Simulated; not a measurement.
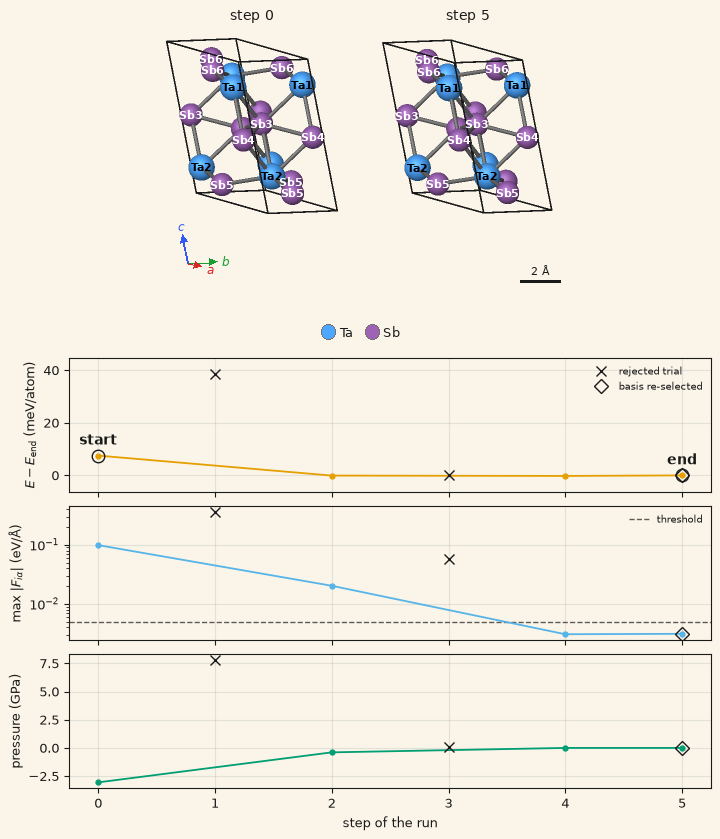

First and last geometry of a relaxation of a crystal of TaSb2 (set up in C2/m), with the history of the run. A ball-and-stick model of the conventional cell (2 times the calculation's cell), seen slightly off an axis. Lengths and directions refer to the drawn axes.

Theory: DFT PBEsol, scalar-relativistic, plane waves, PAW. (plane-wave cutoff 420 eV; k-point mesh 10 × 10 × 6; occupations gaussian; smearing width 0.1 eV; no spin polarisation; cell and atoms relaxed; force threshold 0.005 eV/Å; at most 80 steps)

> Did the run converge, and what did it change?

It converged. The largest moves relative to the cell, 0.025 Å, are those of Sb5 and Sb6. Sb6 goes roughly along −c. Largest moves by element: Sb 0.025 Å, Ta 0.006 Å. Cell: a 10.275 → 10.227 Å (−0.5 %), b 3.698 → 3.633 Å (−1.7 %), c 8.358 → 8.282 Å (−0.9 %), β 120.5° → 120.4°. Volume −3.0 %. Among the contacts that change: Sb3–Sb4 3.064 → 3.031 Å, Ta1–Sb6 2.993 → 2.964 Å, Ta1–Sb4 2.909 → 2.881 Å, Ta1–Ta2 3.108 → 3.080 Å. The space group stays C2/m (No. 12). After 2 accepted moves (5 points after the start) the energy has fallen by 7.5 meV per atom. The largest force component goes from 0.099 to 0.0031 eV/Å. Pressure: −3.05 GPa at the start and 0.01 GPa at the end. The line search rejected the trial steps at points 1, 3 of the run, counted from 0. The SCF was repeated once at an unchanged geometry on a basis and grid sized afresh for the cell, which shifted the energy by 0.2 meV per atom at most.

```json
{"step": "0", "E − E(0), meV/atom": "0.00", "largest force component, eV/Å": "0.0986", "pressure, GPa": "-3.05", "volume, Å³/atom": "22.795", "note": ""}
{"step": "1", "E − E(0), meV/atom": "31.04", "largest force component, eV/Å": "0.3597", "pressure, GPa": "7.80", "volume, Å³/atom": "20.748", "note": "rejected"}
{"step": "2", "E − E(0), meV/atom": "-7.61", "largest force component, eV/Å": "0.0202", "pressure, GPa": "-0.39", "volume, Å³/atom": "22.189", "note": ""}
{"step": "3", "E − E(0), meV/atom": "-7.55", "largest force component, eV/Å": "0.0574", "pressure, GPa": "0.07", "volume, Å³/atom": "22.108", "note": "rejected"}
{"step": "4", "E − E(0), meV/atom": "-7.74", "largest force component, eV/Å": "0.0030", "pressure, GPa": "0.01", "volume, Å³/atom": "22.112", "note": ""}
{"step": "5", "E − E(0), meV/atom": "-7.53", "largest force component, eV/Å": "0.0031", "pressure, GPa": "0.01", "volume, Å³/atom": "22.112", "note": "same geometry, new basis"}
```

Run time: a run of the PBEsol cell relaxation behind this (6 atoms in its input) needed 60 s (wall time) on 2 threads of AMD EPYC 9R45 (Zen 5), with a peak memory of 1.1 GiB. The command was `dft run input.yaml --threads 2 --pin off --max-ram 5120MiB --backend cpu --events-out ev --progress --plain --runs-dir out`. The host was shared with other jobs. The program was a development build.
